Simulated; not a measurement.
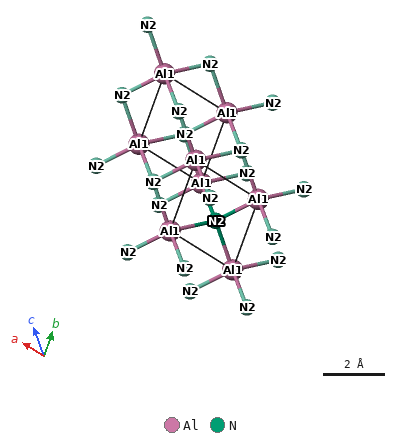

The structure (ball-and-stick view of the reduced cell, seen at an oblique angle; neighbours outside the cell are drawn fainter; atoms are numbered from 1 in the order of the input). Near neighbours in the crystal (not all of them lie inside the picture): Al has 4 N at 1.90 to 1.91 Å; N has 4 Al at 1.90 to 1.91 Å.

**What a change does: single-point calculation on AlN**

System: AlN (Imm2, 2 atoms in the cell).
Method of run 1: DFT PBE, scalar-relativistic, plane waves, PAW, no spin polarisation.

The structure derives from a Materials Project entry. Text and figures count atoms from 1; the logs count them from 0 in places.

## The input, run 1
```yaml
crystal:
  lattice:
    - [0.0, 2.2070910722, 2.2070910722]
    - [2.2015871044, 0.0055039678, 2.2015871044]
    - [2.2015871044, 2.2015871044, 0.0055039678]
  atoms:
    - { symbol: Al, position: [0.0, 0.0, 0.0] }
    - { symbol: "N", position: [0.75, 0.75, 0.75] }
basis:
  ecutwfc: 420
kpoints:
  mp_grid: { grid: [10, 10, 10] }
hamiltonian:
  xc: pbe
scf:
  occupations: { method: gaussian, width: 0.05 }
output:
  forces: true
  stress: true
  eigenvalues: true
```

Launched with:
```bash
dft run input.yaml --threads 1 --pin off --max-ram 2560MiB --backend cpu --events-out ev --progress --plain --runs-dir out
```

Hardware: 1 thread of Arm Neoverse N1, 16 GiB of memory available, shared host.

## Output, shortened to warnings, some set-up lines, iterations and results (run 1)
```
Basis set: ecut = 420 eV, 411 PW (Γ), exchange–correlation on 48×48×48 points (8 copies of the dense FFT grid, shifted against one another)
Symmetry: 4 space group operations
k-points: 171 of 1000 (time reversal used)
Initial density: superposition of atomic densities (neutral atoms: chi_scale 0, normalization atom), corrected by the library's trained network
[...]
SCF iter   1: F=—  HF=-924.210518 eV  |F-HF|=—  |Δ(HF+E_count)|=         —  Δρ=7.06e-4  dr2=3.76e-5  ethr=1.77e-3  ⟨swp⟩=4.7  Hψ=10020  notcnv=0
SCF iter   2: F=—  HF=-924.210668 eV  |F-HF|=—  |Δ(HF+E_count)|=   1.50e-4  Δρ=3.37e-4  dr2=8.65e-6  ethr=4.70e-7  ⟨swp⟩=2.6  Hψ=3419  notcnv=0
SCF iter   3: F=—  HF=-924.210703 eV  |F-HF|=—  |Δ(HF+E_count)|=   3.49e-5  Δρ=1.77e-4  dr2=4.64e-6  ethr=1.08e-7  ⟨swp⟩=2.0  Hψ=2052  notcnv=0
SCF iter   4: F=-924.210704 eV  HF=-924.210704 eV  |F-HF|=1.26e-7  |Δ(HF+E_count)|=   8.30e-7  Δρ=2.18e-5  dr2=3.08e-8  ethr=5.80e-8  ⟨swp⟩=2.6  Hψ=2001  notcnv=0
SCF iter   5: F=-924.210704 eV  HF=-924.210704 eV  |F-HF|=1.87e-9  |Δ(HF+E_count)|=   1.31e-7  Δρ=3.31e-6  dr2=8.75e-10  ethr=3.85e-10  ⟨swp⟩=2.1  Hψ=1954  notcnv=0
SCF iter   6: F=-924.210704 eV  HF=-924.210704 eV  |F-HF|=1.26e-11  |Δ(HF+E_count)|=   2.14e-9  Δρ=2.79e-7  dr2=6.36e-12  ethr=1.09e-11  ⟨swp⟩=1.1  Hψ=4104  notcnv=0
SCF 1 converged in 6 iterations: F = -924.210704 eV  dr2 = 6.36e-12
SCF converged after 6 iterations
Free energy (F): -924.210704 eV
Harris-Foulkes:  -924.210704 eV  (|F-HF|=1.26e-11)
Internal energy: -924.210704 eV  (E = F + TS)
E sigma→0 (E₀):  -924.210704 eV
Fermi energy:    8.383712 eV
--- Per-component energies (eV) ---
  E_band       = 13.739444
  E_kinetic    = 158.449597
  E_local      = -225.000667  (includes V_loc(G=0)·N_el)
  E_nonlocal   = 55.302664
  E_hartree    = 77.848043
  E_xc         = -101.543832
  E_vxc        = -107.579924  (∫ρ·V_xc dr)
  E_paw        = -595.034003  (= ΣΔE_a)
  E_vpaw       = -23.128417  (= ΣTr[D̂ρ^β])
  E_aug_tail   = 0.000097  (compensation charges beyond the density's cutoff)
  E_ewald      = -294.232603
  E_smearing   = -0.000000  (= −TS)
  E_closure    = 0.000000  (closes the sum)
  Σ components = -924.210704   (vs F -924.210704, Δ=0.00e0)
--- Forces (eV/Å), atoms counted from 1 ---
  atom   1  Al    -0.03988499    -0.00000000    -0.00000000
  atom   2  N      0.03988534     0.00000000     0.00000000
  max |Σ_I F_I| component: 3.48e-7 eV/Å
--- Stress (GPa, compression-positive) ---
        0.005985      -0.000000      -0.000000
       -0.000000       0.008998      -1.065145
       -0.000000      -1.065145       0.008998
  P = ⅓ Tr σ = 0.0080 GPa (0.080 kbar)
```

For run 2 the input was changed thus:
```diff
-  mp_grid: { grid: [10, 10, 10] }
+  mp_grid: { grid: [12, 12, 12] }
+  dispersion: d3bjatm
```

How does run 2 compare with run 1?

The total energies belong to different models, so their difference says nothing on which is more stable or more accurate. The pressure goes from 0.01 to −3.56 GPa. The number of SCF iterations is the same. The irreducible k-points go from 171 to 280. On the same kind of shared host run 2 took about 1.6 times as long.

## Output, shortened to warnings, some set-up lines, iterations and results (run 2)
```
Basis set: ecut = 420 eV, 411 PW (Γ), exchange–correlation on 48×48×48 points (8 copies of the dense FFT grid, shifted against one another)
Symmetry: 4 space group operations
k-points: 280 of 1728 (time reversal used)
Initial density: superposition of atomic densities (neutral atoms: chi_scale 0, normalization atom), corrected by the library's trained network
[...]
SCF iter   1: F=—  HF=-924.703511 eV  |F-HF|=—  |Δ(HF+E_count)|=         —  Δρ=7.14e-4  dr2=3.89e-5  ethr=1.77e-3  ⟨swp⟩=4.6  Hψ=16353  notcnv=0
SCF iter   2: F=—  HF=-924.703691 eV  |F-HF|=—  |Δ(HF+E_count)|=   1.80e-4  Δρ=3.41e-4  dr2=9.36e-6  ethr=4.86e-7  ⟨swp⟩=2.5  Hψ=5598  notcnv=0
SCF iter   3: F=—  HF=-924.703725 eV  |F-HF|=—  |Δ(HF+E_count)|=   3.41e-5  Δρ=1.86e-4  dr2=4.91e-6  ethr=1.17e-7  ⟨swp⟩=2.1  Hψ=3354  notcnv=0
SCF iter   4: F=-924.703727 eV  HF=-924.703727 eV  |F-HF|=1.46e-7  |Δ(HF+E_count)|=   1.42e-6  Δρ=2.51e-5  dr2=4.53e-8  ethr=6.14e-8  ⟨swp⟩=2.6  Hψ=3301  notcnv=0
SCF iter   5: F=-924.703727 eV  HF=-924.703727 eV  |F-HF|=1.87e-9  |Δ(HF+E_count)|=   1.57e-7  Δρ=3.25e-6  dr2=8.82e-10  ethr=5.66e-10  ⟨swp⟩=2.0  Hψ=3195  notcnv=0
SCF iter   6: F=-924.703727 eV  HF=-924.703727 eV  |F-HF|=1.46e-11  |Δ(HF+E_count)|=   2.15e-9  Δρ=2.75e-7  dr2=5.86e-12  ethr=1.10e-11  ⟨swp⟩=1.1  Hψ=6708  notcnv=0
SCF 1 converged in 6 iterations: F = -924.703727 eV  dr2 = 5.86e-12
SCF converged after 6 iterations
Free energy (F): -924.703727 eV
Harris-Foulkes:  -924.703727 eV  (|F-HF|=1.46e-11)
Internal energy: -924.703727 eV  (E = F + TS)
E sigma→0 (E₀):  -924.703727 eV
Fermi energy:    8.383700 eV
--- Per-component energies (eV) ---
  E_band       = 13.739313
  E_kinetic    = 158.449407
  E_local      = -225.000506  (includes V_loc(G=0)·N_el)
  E_nonlocal   = 55.302786
  E_hartree    = 77.847917
  E_xc         = -101.543811
  E_vxc        = -107.579899  (∫ρ·V_xc dr)
  E_paw        = -595.033995  (= ΣΔE_a)
  E_vpaw       = -23.128412  (= ΣTr[D̂ρ^β])
  E_aug_tail   = 0.000097  (compensation charges beyond the density's cutoff)
  E_ewald      = -294.232603
  E_disp       = -0.493019  (pairwise vdW)
  E_smearing   = -0.000000  (= −TS)
  E_closure    = 0.000000  (closes the sum)
  Σ components = -924.703727   (vs F -924.703727, Δ=0.00e0)
--- Forces (eV/Å), atoms counted from 1 ---
  atom   1  Al    -0.03983272    -0.00000000    -0.00000000
  atom   2  N      0.03983315     0.00000000     0.00000000
  max |Σ_I F_I| component: 4.29e-7 eV/Å
--- Stress (GPa, compression-positive) ---
       -3.558111      -0.000000      -0.000000
       -0.000000      -3.554208      -1.062950
       -0.000000      -1.062950      -3.554208
  P = ⅓ Tr σ = -3.5555 GPa (-35.555 kbar)
```

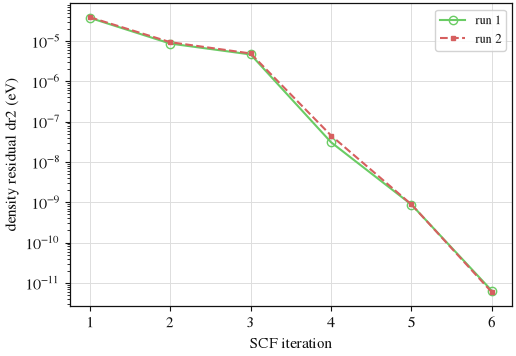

Convergence of the two runs: density residual dr2 against the SCF iteration. Run 1 takes 6 iterations in all, and run 2 takes 6.

## The two runs side by side

```tsv
quantity	run 1	run 2
outcome	converged	converged
free energy per atom (eV)	−462.1054	−462.3519
gap on the mesh (eV)	3.30	3.30
pressure (GPa)	0.01	−3.56
largest force (eV/Å)	0.040	0.040
SCF iterations	6	6
irreducible k-points	171	280
plane waves at Γ	411	411
wall time (shared host)	5.1 s	8.4 s
```
